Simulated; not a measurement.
System: GdRh, space group Pm-3m (No. 221).

Starting cell:
```
Gd Rh
1.0
     3.44795    0.00000    0.00000
     0.00000    3.44795    0.00000
     0.00000    0.00000    3.44795
Gd Rh
1 1
Direct
  0.00000 0.00000 0.00000
  0.50000 0.50000 0.50000
```

Computed with an electronic-structure code: periodic Kohn-Sham DFT of a crystal at fixed atoms, scaled to the stated factor times the given cell; pressure positive in compression. Level: PBEsol, collinear spin. The state reached is ferromagnetic.

- method: frozen-core PAW
- relativity: scalar
- k mesh: 10×10×10
- occupations: Fermi–Dirac
- smearing width: 0.03 eV
- wave cutoff: 420 eV
- PAW set: soft_2

V(given) is 20.50 Å³/atom.

Predict the pressure and cell moment against V/V(given). The V/V(given) takes the values 0.950, 0.975, 1.000, 1.025, 1.050.

The pressure falls from 1.634 GPa at V/V(given) 0.950 to −8.325 GPa at 1.050, and changes sign near 0.963. The cell moment stays at about 6.992 μB. The volume at zero pressure from a fit of the pressures is 19.7 Å³/atom. The bulk modulus from that fit is 116 GPa.

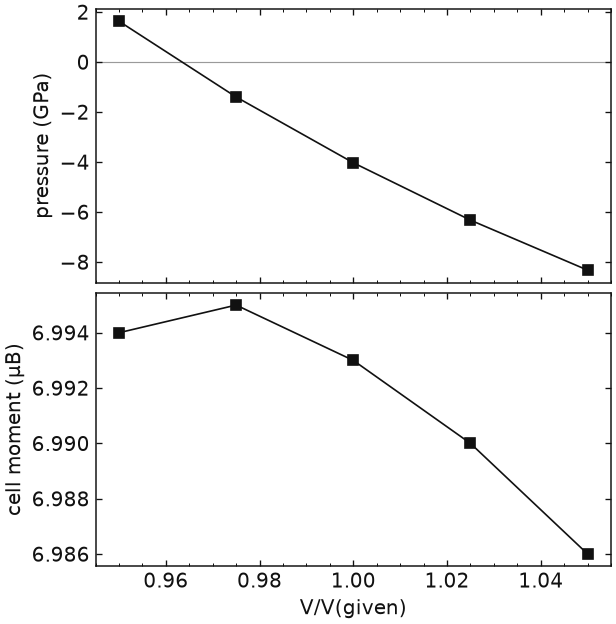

Keep in mind: PAW files made with PBE; no spin-orbit coupling on heavy atoms; open f shell, the state may not be the lowest.

Run times: 5 timed runs behind this (inputs of 2 atoms) needed 12 to 24 s of wall time each (median 12 s), on one thread (processor not recorded). The program was a development build.
